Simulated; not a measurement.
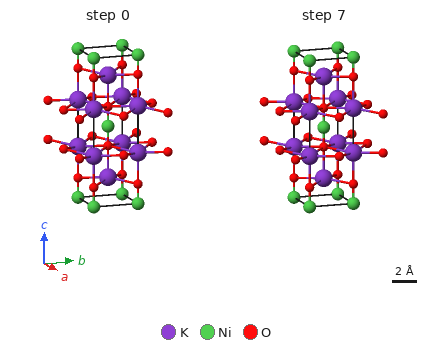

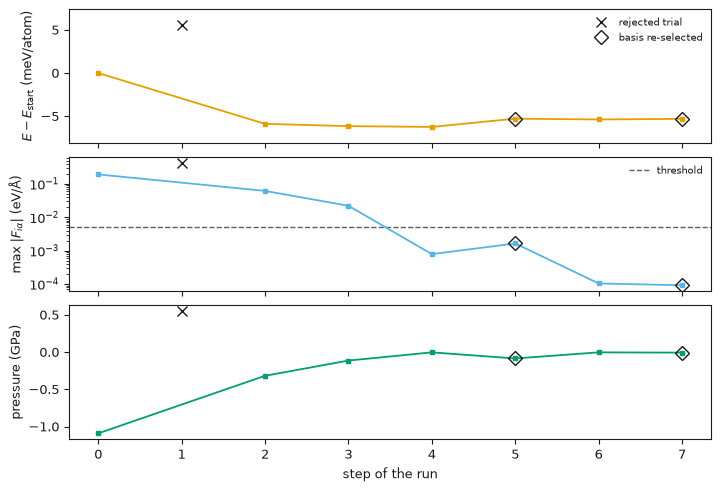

First and last geometry of a relaxation of a crystal of K2NiO2 (set up in I4/mmm), with the history of the run. A ball-and-stick model of the conventional cell (2 times the calculation's cell), seen slightly off an axis. Lengths and directions refer to the drawn axes.

Theory: DFT PBEsol, scalar-relativistic, plane waves, PAW.

Input
```yaml
crystal:
  lattice:
    - [-1.9764, 1.9764, 6.4192]
    - [1.9764, -1.9764, 6.4192]
    - [1.9764, 1.9764, -6.4192]
  atoms:
    - { symbol: K, position: [0.6574, 0.6574, 0.0] }
    - { symbol: K, position: [0.3426, 0.3426, 0.0] }
    - { symbol: Ni, position: [0.0, 0.0, 0.0], spin: 1.3 }
    - { symbol: O, position: [0.8686, 0.8686, 0.0], spin: 0.33 }
    - { symbol: O, position: [0.1314, 0.1314, 0.0], spin: 0.33 }
basis:
  ecutwfc: 420
kpoints:
  mp_grid: { grid: [10, 10, 10] }
hamiltonian:
  xc: pbesol
scf:
  occupations: { method: gaussian, width: 0.02 }
output:
  forces: true
  stress: true
  eigenvalues: true
  populations: true
  write_density: true
  write_potential: true
  elf: true
  volumetric_format: npy
magnetization:
  spin_polarized: true
relax:
  adjacent_minimum: "off"
  f_tol: 0.005
  max_steps: 80
  cell: { stress_tol: 0.05 }
```

Launched with:
```bash
dft run input.yaml --threads 1 --pin off --max-ram 2560MiB --backend cpu --events-out ev --progress --plain --runs-dir out
```

Did the run converge, and what did it change?

It converged. The largest moves relative to the cell, 0.062 Å, are those of K1 and K2. K2 goes along +c. By element the largest moves are K 0.062 Å, O 0.025 Å. Ni stays in place. The volume changes by −3.5 %, with a = b 3.953 → 3.917 Å (−0.9 %), c 12.838 → 12.617 Å (−1.7 %). Some distances before and after: K1–O5 2.815 → 2.780 Å, K1–O4 2.711 → 2.701 Å, Ni3–O4 1.687 → 1.683 Å. Bond angles that change, for instance: O5–K1–O5 166.4° → 170.0°, K1–O5–K1 166.4° → 170.0°. The space group stays I4/mmm (No. 139). Over 4 accepted moves (7 points after the start) the energy falls by 5.3 meV per atom. The largest force component goes from 0.19 to under 0.0001 eV/Å. Pressure: −1.09 GPa at the start and −0.01 GPa at the end. The line search rejected the trial step at point 1 of the run, counted from 0. The SCF was repeated twice at an unchanged geometry on a basis and grid sized afresh for the cell, which shifted the energy by 1.0 meV per atom at most. Cost: 8.7 min on 1 thread of Arm Neoverse V1 (shared host), peak memory 0.69 GiB.
